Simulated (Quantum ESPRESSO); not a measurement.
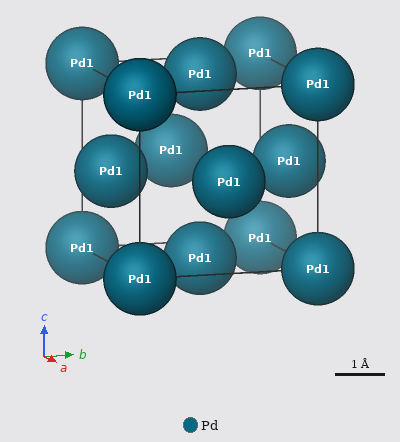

The input geometry (spheres-only view of the cell 4 times as large as that of the calculation, set on its symmetry axes, seen slightly off an axis; atoms are numbered from 1 in the order of the input).

## Phonon calculation, with input and output: Pd (part 1 of 2)

System: Pd (Fm-3m, 1 atom in the cell).
Method: Kohn-Sham DFT of a periodic cell, PBE, JTH 2.0 PBE, no spin polarisation (Quantum ESPRESSO 7.5).

The structure derives from an entry of the Crystallography Open Database.

## Output
```
This program is part of the open-source Quantum ESPRESSO suite
     for quantum simulation of materials; please cite
         "P. Giannozzi et al., J. Phys.:Condens. Matter 21 395502 (2009);
         "P. Giannozzi et al., J. Phys.:Condens. Matter 29 465901 (2017);
         "P. Giannozzi et al., J. Chem. Phys. 152 154105 (2020);
          URL
     in publications or presentations arising from this work. More details at

     file Pd.GGA_PBE-JTH.UPF: wavefunction(s)  4S 5S 4P 0P 4D 0D renormalized
     Message from routine setup:
     using ibrav=0 with symmetry is DISCOURAGED, use correct ibrav instead

     G-vector sticks info
     --------------------
     sticks:   dense  smooth     PW     G-vecs:    dense   smooth      PW
     Sum         409     265     91                 5329     2891     609

     Using Slab Decomposition

     bravais-lattice index     =            0
     lattice parameter (alat)  =       5.2020  a.u.
     unit-cell volume          =      99.5382 (a.u.)^3
     number of atoms/cell      =            1
     number of atomic types    =            1
     number of electrons       =        18.00
     number of Kohn-Sham states=           15
     kinetic-energy cutoff     =      36.0000  Ry
     charge density cutoff     =     216.0000  Ry
     scf convergence threshold =      2.0E-10
     mixing beta               =       0.5000
     number of iterations used =            8  plain     mixing
     Exchange-correlation= SLA PW PBX PBC
                           (   1   4   3   4   0   0   0)

     celldm(1)=   5.201975  celldm(2)=   0.000000  celldm(3)=   0.000000
     celldm(4)=   0.000000  celldm(5)=   0.000000  celldm(6)=   0.000000

     crystal axes: (cart. coord. in units of alat)
               a(1) = (   0.000000   0.707107   0.707107 )
               a(2) = (   0.707107   0.000000   0.707107 )
               a(3) = (   0.707107   0.707107   0.000000 )

     reciprocal axes: (cart. coord. in units 2 pi/alat)
               b(1) = ( -0.707107  0.707107  0.707107 )
               b(2) = (  0.707107 -0.707107  0.707107 )
               b(3) = (  0.707107  0.707107 -0.707107 )

     PseudoPot. # 1 for Pd read from file:
     Pd.GGA_PBE-JTH.UPF
     Pseudo is Projector augmented-wave + core cor, Zval = 18.0
     Generated using ATOMPAW code
     Shape of augmentation charge: SINC**2
     Using radial grid of 1083 points,  6 beta functions with:
                l(1) =   0
                l(2) =   0
                l(3) =   1
                l(4) =   1
                l(5) =   2
                l(6) =   2
     Q(r) pseudized with 0 coefficients

     atomic species   valence    mass     pseudopotential
     Pd               18.00   106.42000     Pd( 1.00)

     48 Sym. Ops., with inversion, found

   Cartesian axes

     site n.     atom                  positions (alat units)
         1        Pd     tau(   1) = (   0.0000000   0.0000000   0.0000000  )

     number of k points=    72  Methfessel-Paxton smearing, width (Ry)=  0.0147
                       cart. coord. in units 2pi/alat
        k(    1) = (   0.0000000   0.0000000   0.0000000), wk =   0.0011574
        k(    2) = (   0.0589256   0.0589256  -0.0589256), wk =   0.0092593
        k(    3) = (   0.1178511   0.1178511  -0.1178511), wk =   0.0092593
        k(    4) = (   0.1767767   0.1767767  -0.1767767), wk =   0.0092593
        k(    5) = (   0.2357023   0.2357023  -0.2357023), wk =   0.0092593
        k(    6) = (   0.2946278   0.2946278  -0.2946278), wk =   0.0092593
        k(    7) = (  -0.3535534  -0.3535534   0.3535534), wk =   0.0046296
        k(    8) = (   0.1178511   0.0000000  -0.0000000), wk =   0.0069444
        k(    9) = (   0.1767767   0.0589256  -0.0589256), wk =   0.0277778
        k(   10) = (   0.2357023   0.1178511  -0.1178511), wk =   0.0277778
        k(   11) = (   0.2946278   0.1767767  -0.1767767), wk =   0.0277778
        k(   12) = (   0.3535534   0.2357023  -0.2357023), wk =   0.0277778
        k(   13) = (  -0.2946278  -0.4124790   0.4124790), wk =   0.0277778
        k(   14) = (  -0.2357023  -0.3535534   0.3535534), wk =   0.0277778
        k(   15) = (  -0.1767767  -0.2946278   0.2946278), wk =   0.0277778
        k(   16) = (  -0.1178511  -0.2357023   0.2357023), wk =   0.0277778
        k(   17) = (  -0.0589256  -0.1767767   0.1767767), wk =   0.0277778
        k(   18) = (  -0.0000000  -0.1178511   0.1178511), wk =   0.0138889
        k(   19) = (   0.2357023   0.0000000  -0.0000000), wk =   0.0069444
        k(   20) = (   0.2946278   0.0589256  -0.0589256), wk =   0.0277778
        k(   21) = (   0.3535534   0.1178511  -0.1178511), wk =   0.0277778
        k(   22) = (   0.4124790   0.1767767  -0.1767767), wk =   0.0277778
        k(   23) = (  -0.2357023  -0.4714045   0.4714045), wk =   0.0277778
        k(   24) = (  -0.1767767  -0.4124790   0.4124790), wk =   0.0277778
        k(   25) = (  -0.1178511  -0.3535534   0.3535534), wk =   0.0277778
        k(   26) = (  -0.0589256  -0.2946278   0.2946278), wk =   0.0277778
        k(   27) = (   0.0000000  -0.2357023   0.2357023), wk =   0.0138889
        k(   28) = (   0.3535534   0.0000000   0.0000000), wk =   0.0069444
        k(   29) = (   0.4124790   0.0589256  -0.0589256), wk =   0.0277778
        k(   30) = (   0.4714045   0.1178511  -0.1178511), wk =   0.0277778
        k(   31) = (  -0.1767767  -0.5303301   0.5303301), wk =   0.0277778
        k(   32) = (  -0.1178511  -0.4714045   0.4714045), wk =   0.0277778
        k(   33) = (  -0.0589256  -0.4124790   0.4124790), wk =   0.0277778
        k(   34) = (   0.0000000  -0.3535534   0.3535534), wk =   0.0138889
        k(   35) = (   0.4714045   0.0000000  -0.0000000), wk =   0.0069444
        k(   36) = (   0.5303301   0.0589256  -0.0589256), wk =   0.0277778
        k(   37) = (  -0.1178511  -0.5892557   0.5892557), wk =   0.0277778
        k(   38) = (  -0.0589256  -0.5303301   0.5303301), wk =   0.0277778
        k(   39) = (  -0.0000000  -0.4714045   0.4714045), wk =   0.0138889
        k(   40) = (   0.5892557   0.0000000  -0.0000000), wk =   0.0069444
        k(   41) = (  -0.0589256  -0.6481812   0.6481812), wk =   0.0277778
        k(   42) = (   0.0000000  -0.5892557   0.5892557), wk =   0.0138889
        k(   43) = (  -0.7071068   0.0000000   0.0000000), wk =   0.0034722
        k(   44) = (   0.2357023   0.1178511   0.0000000), wk =   0.0277778
        k(   45) = (   0.2946278   0.1767767  -0.0589256), wk =   0.0555556
        k(   46) = (   0.3535534   0.2357023  -0.1178511), wk =   0.0555556
        k(   47) = (  -0.2946278  -0.4124790   0.5303301), wk =   0.0555556
        k(   48) = (  -0.2357023  -0.3535534   0.4714045), wk =   0.0277778
        k(   49) = (   0.3535534   0.1178511   0.0000000), wk =   0.0277778
        k(   50) = (   0.4124790   0.1767767  -0.0589256), wk =   0.0555556
        k(   51) = (  -0.2357023  -0.4714045   0.5892557), wk =   0.0555556
        k(   52) = (  -0.1767767  -0.4124790   0.5303301), wk =   0.0555556
        k(   53) = (  -0.1178511  -0.3535534   0.4714045), wk =   0.0555556
        k(   54) = (  -0.0589256  -0.2946278   0.4124790), wk =   0.0555556
        k(   55) = (   0.0000000  -0.2357023   0.3535534), wk =   0.0277778
        k(   56) = (   0.4714045   0.1178511  -0.0000000), wk =   0.0277778
        k(   57) = (  -0.1767767  -0.5303301   0.6481812), wk =   0.0555556
        k(   58) = (  -0.1178511  -0.4714045   0.5892557), wk =   0.0555556
        k(   59) = (  -0.0589256  -0.4124790   0.5303301), wk =   0.0555556
        k(   60) = (  -0.0000000  -0.3535534   0.4714045), wk =   0.0277778
        k(   61) = (  -0.1178511  -0.5892557   0.7071068), wk =   0.0277778
        k(   62) = (  -0.0589256  -0.5303301   0.6481812), wk =   0.0555556
        k(   63) = (  -0.0000000  -0.4714045   0.5892557), wk =   0.0277778
        k(   64) = (  -0.7071068   0.1178511  -0.0000000), wk =   0.0138889
        k(   65) = (  -0.2357023  -0.4714045   0.7071068), wk =   0.0277778
        k(   66) = (  -0.1767767  -0.4124790   0.6481812), wk =   0.0555556
        k(   67) = (  -0.1178511  -0.3535534   0.5892557), wk =   0.0277778
        k(   68) = (  -0.1178511  -0.4714045   0.7071068), wk =   0.0277778
        k(   69) = (  -0.0589256  -0.4124790   0.6481812), wk =   0.0555556
        k(   70) = (   0.0000000  -0.3535534   0.5892557), wk =   0.0277778
        k(   71) = (  -0.7071068   0.2357023   0.0000000), wk =   0.0138889
        k(   72) = (  -0.7071068   0.3535534   0.0000000), wk =   0.0069444

     Dense  grid:     5329 G-vectors     FFT dimensions: (  25,  25,  25)

     Smooth grid:     2891 G-vectors     FFT dimensions: (  20,  20,  20)

     Check: negative core charge=   -0.000050

     Initial potential from superposition of free atoms

     starting charge      17.9994, renormalised to      18.0000
     Starting wfcs are   18 randomized atomic wfcs

     Self-consistent Calculation

     iteration #  1     ecut=    36.00 Ry     beta= 0.50
     Davidson diagonalization with overlap
     ethr =  1.00E-02,  avg # of iterations =  7.9

     Threshold (ethr) on eigenvalues was too large:
     Diagonalizing with lowered threshold

     Davidson diagonalization with overlap
     ethr =  3.07E-04,  avg # of iterations =  5.8

     total energy              =    -511.98864493 Ry
     estimated scf accuracy    <       0.06070359 Ry

     iteration #  2     ecut=    36.00 Ry     beta= 0.50
     Davidson diagonalization with overlap
     ethr =  3.37E-04,  avg # of iterations =  2.1

     total energy              =    -512.00931913 Ry
     estimated scf accuracy    <       0.00210836 Ry

     iteration #  3     ecut=    36.00 Ry     beta= 0.50
     Davidson diagonalization with overlap
     c_bands:  1 eigenvalues not converged
     c_bands:  1 eigenvalues not converged
     c_bands:  3 eigenvalues not converged
     c_bands:  1 eigenvalues not converged
     c_bands:  1 eigenvalues not converged
     c_bands:  1 eigenvalues not converged
     ethr =  1.17E-05,  avg # of iterations = 13.4

     total energy              =    -512.01394230 Ry
     estimated scf accuracy    <       0.00024856 Ry

     iteration #  4     ecut=    36.00 Ry     beta= 0.50
     Davidson diagonalization with overlap
     c_bands:  1 eigenvalues not converged
     c_bands:  1 eigenvalues not converged
     c_bands:  1 eigenvalues not converged
     c_bands:  1 eigenvalues not converged
     c_bands:  1 eigenvalues not converged
     ethr =  1.38E-06,  avg # of iterations =  8.4

     total energy              =    -512.01401925 Ry
     estimated scf accuracy    <       0.00013306 Ry

     iteration #  5     ecut=    36.00 Ry     beta= 0.50
     Davidson diagonalization with overlap
     ethr =  7.39E-07,  avg # of iterations =  2.9

     total energy              =    -512.01405678 Ry
     estimated scf accuracy    <       0.00000119 Ry

     iteration #  6     ecut=    36.00 Ry     beta= 0.50
     Davidson diagonalization with overlap
     ethr =  6.61E-09,  avg # of iterations = 12.4

     total energy              =    -512.01406605 Ry
     estimated scf accuracy    <       0.00000124 Ry

     iteration #  7     ecut=    36.00 Ry     beta= 0.50
     Davidson diagonalization with overlap
     c_bands:  1 eigenvalues not converged
     ethr =  6.61E-09,  avg # of iterations =  3.0

     total energy              =    -512.01406630 Ry
     estimated scf accuracy    <       0.00000008 Ry

     iteration #  8     ecut=    36.00 Ry     beta= 0.50
     Davidson diagonalization with overlap
     c_bands:  1 eigenvalues not converged
     ethr =  4.41E-10,  avg # of iterations =  7.7

     total energy              =    -512.01406631 Ry
     estimated scf accuracy    <       0.00000003 Ry

     iteration #  9     ecut=    36.00 Ry     beta= 0.50
     Davidson diagonalization with overlap
     c_bands:  1 eigenvalues not converged
     ethr =  1.60E-10,  avg # of iterations =  2.8

     End of self-consistent calculation

          k = 0.0000 0.0000 0.0000 (   339 PWs)   bands (ev):

   -59.8546 -25.3673 -25.3673 -25.3673  17.1705  21.4336  21.4336  21.4336
    23.0359  23.0359  41.5335  46.2959  46.2959  46.2959  51.3721

          k = 0.0589 0.0589-0.0589 (   341 PWs)   bands (ev):

   -59.8510 -25.3953 -25.3713 -25.3713  17.4261  21.3494  21.5182  21.5182
    22.9973  22.9973  41.7853  44.7732  46.5826  46.5826  52.2156

          k = 0.1179 0.1179-0.1179 (   356 PWs)   bands (ev):

   -59.8410 -25.4714 -25.3821 -25.3821  18.1147  21.2087  21.6893  21.6893
    22.9712  22.9712  41.5696  42.8124  47.3273  47.3274  50.6573

          k = 0.1768 0.1768-0.1768 (   359 PWs)   bands (ev):

   -59.8274 -25.5744 -25.3969 -25.3969  18.8686  21.4441  21.7244  21.7244
    23.1856  23.1856  38.8158  42.5663  47.9726  47.9727  50.1726

          k = 0.2357 0.2357-0.2357 (   359 PWs)   bands (ev):

   -59.8138 -25.6761 -25.4116 -25.4116  19.1114  21.5877  21.5877  22.6423
    23.6370  23.6370  35.7416  41.8144  47.1530  47.1530  50.6988

          k = 0.2946 0.2946-0.2946 (   356 PWs)   bands (ev):

   -59.8039 -25.7499 -25.4223 -25.4223  19.0438  21.4427  21.4427  24.0608
    24.0608  24.4112  32.9399  41.1230  45.9410  45.9410  51.3795

          k =-0.3536-0.3536 0.3536 (   368 PWs)   bands (ev):

   -59.8002 -25.7768 -25.4263 -25.4263  18.9946  21.3851  21.3851  24.2316
    24.2316  25.4678  31.5466  40.8684  45.4664  45.4664  51.6450

          k = 0.1179 0.0000-0.0000 (   339 PWs)   bands (ev):

   -59.8497 -25.3945 -25.3777 -25.3777  17.5116  21.2530  21.5864  21.5864
    22.8506  23.1083  41.9006  45.1924  46.0666  46.0666  53.4547

          k = 0.1768 0.0589-0.0589 (   353 PWs)   bands (ev):

   -59.8419 -25.4511 -25.3906 -25.3852  18.0633  21.0597  21.7657  21.7741
    22.7064  23.1758  42.2025  43.2519  45.9157  46.7471  51.4780

          k = 0.2357 0.1179-0.1179 (   359 PWs)   bands (ev):

   -59.8296 -25.5432 -25.4065 -25.3978  18.8526  21.0115  21.7828  21.8855
    22.9264  23.3701  39.9713  42.8206  45.7847  47.5998  50.1472

          k = 0.2946 0.1768-0.1768 (   362 PWs)   bands (ev):

   -59.8160 -25.6431 -25.4213 -25.4147  19.2711  21.5450  21.6498  21.8044
    23.7100  23.7574  36.8884  42.2080  45.3279  47.2434  50.6635

          k = 0.3536 0.2357-0.2357 (   365 PWs)   bands (ev):

   -59.8048 -25.7240 -25.4314 -25.4308  19.2389  21.3517  21.6491  22.6656
    24.1256  24.9953  33.8760  41.4490  44.8097  45.7891  51.6453

          k =-0.2946-0.4125 0.4125 (   364 PWs)   bands (ev):

   -59.7990 -25.7652 -25.4432 -25.4326  19.1673  21.2558  21.5415  23.3089
    24.2428  26.3697  31.7295  41.0305  44.6191  44.8108  51.9098

          k =-0.2357-0.3536 0.3536 (   364 PWs)   bands (ev):

   -59.8002 -25.7563 -25.4469 -25.4263  19.1913  21.2964  21.5392  23.2989
    24.0152  26.0656  32.2679  41.0677  44.2127  45.6636  51.6366

          k =-0.1768-0.2946 0.2946 (   360 PWs)   bands (ev):

   -59.8081 -25.6997 -25.4413 -25.4135  19.2884  21.4446  21.6499  22.5186
    23.5249  24.8142  34.8610  41.5212  44.6269  47.3805  50.2861

          k =-0.1179-0.2357 0.2357 (   358 PWs)   bands (ev):

   -59.8205 -25.6102 -25.4277 -25.3976  19.2253  21.3550  21.7314  21.8178
    22.9787  23.9264  37.9380  42.1678  45.6296  48.5891  49.7056

          k =-0.0589-0.1768 0.1768 (   360 PWs)   bands (ev):

   -59.8341 -25.5118 -25.4091 -25.3828  18.5990  21.0365  21.7911  21.8430
    22.6956  23.3606  40.8969  42.5228  46.0525  48.6026  48.9121

          k =-0.0000-0.1179 0.1179 (   353 PWs)   bands (ev):

   -59.8452 -25.4329 -25.3884 -25.3732  17.8324  21.1910  21.6392  21.6822
    22.8105  23.1067  42.0923  43.5152  45.9126  47.5718  50.8721

          k = 0.2357 0.0000-0.0000 (   351 PWs)   bands (ev):

   -59.8365 -25.4678 -25.4059 -25.4059  18.4320  20.7858  22.0290  22.0290
    22.4435  23.3096  42.8542  43.7857  44.8116  44.8116  51.7976

          k = 0.2946 0.0589-0.0589 (   355 PWs)   bands (ev):

   -59.8263 -25.5342 -25.4239 -25.4213  19.0844  20.5491  21.9495  22.2633
    22.8006  23.4924  41.3904  43.2308  43.9443  45.2204  49.9915

          k = 0.3536 0.1179-0.1179 (   359 PWs)   bands (ev):

   -59.8139 -25.6182 -25.4408 -25.4398  19.5826  20.6581  21.6209  22.2759
    23.8444  23.9003  38.2793  42.5694  43.2764  45.3763  50.5643

          k = 0.4125 0.1768-0.1768 (   365 PWs)   bands (ev):

   -59.8027 -25.6920 -25.4646 -25.4494  19.5982  21.0264  21.6419  22.1364
    24.1880  25.5247  35.0988  41.5715  42.9394  44.6032  52.7068

          k =-0.2357-0.4714 0.4714 (   368 PWs)   bands (ev):

   -59.7958 -25.7359 -25.4867 -25.4500  19.5575  20.9583  21.9902  22.1799
    24.2744  27.4352  32.3615  40.7253  43.2050  43.6584  52.6614

          k =-0.1768-0.4125 0.4125 (   365 PWs)   bands (ev):
```

Run time: the PBE phonon run behind this took 7.7 min on one thread of Arm Neoverse V1. The host was shared with other jobs.
